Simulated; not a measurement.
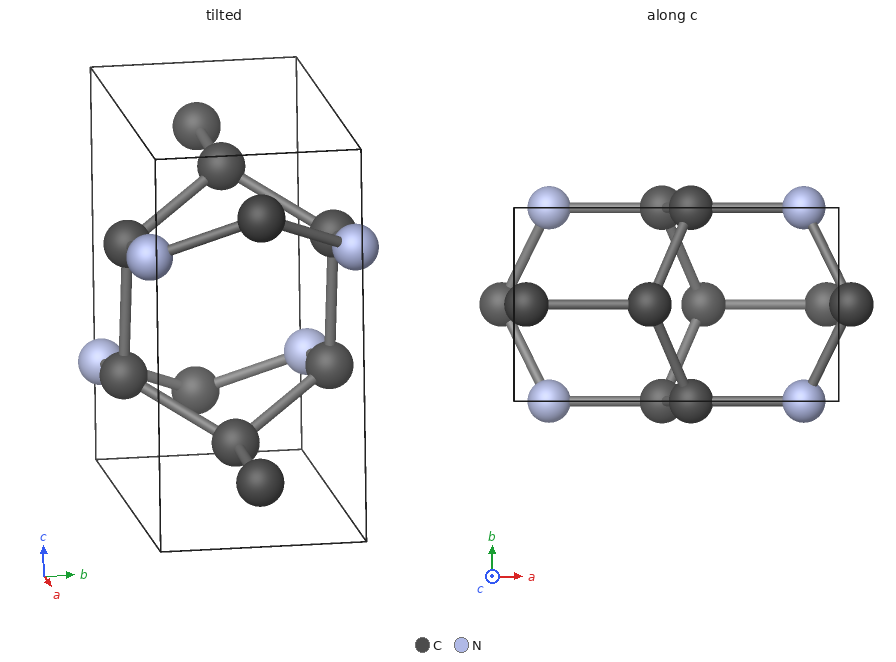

Shown here is a ball-and-stick view of the crystal, taken slightly off an axis and along the c axis. The conventional unit cell is drawn as a box.

Unit-cell dimensions: a = 4.13 Å, b = 2.45 Å, c = 4.68 Å, α = 90.00°, β = 94.30°, γ = 90.00°.

**What is the formula unit?**

C$_{3}$N. The cell holds 6 C, 2 N, counting shared atoms by their share.

**Determine the space group.**

P2/m (No. 10), with C on 2m, C on 2n, N on 2m and C on 2n.

**What is the topology of the bonding, in broad terms?**

The bonds build a three-dimensional framework.

The structure comes from a structure listed in the Materials Project, with elements exchanged, so it need not be a known form of the compound. Earlier steps of the study may have refined or changed the cell and positions. It was run through an electronic-structure code as a DFT input.

Time and hardware: the run behind this (8 atoms in its input) took 8.4 s on one thread of Intel Xeon 6975P-C (Granite Rapids), with a peak memory of 0.35 GiB. The host was shared with other jobs. The program was a development build.
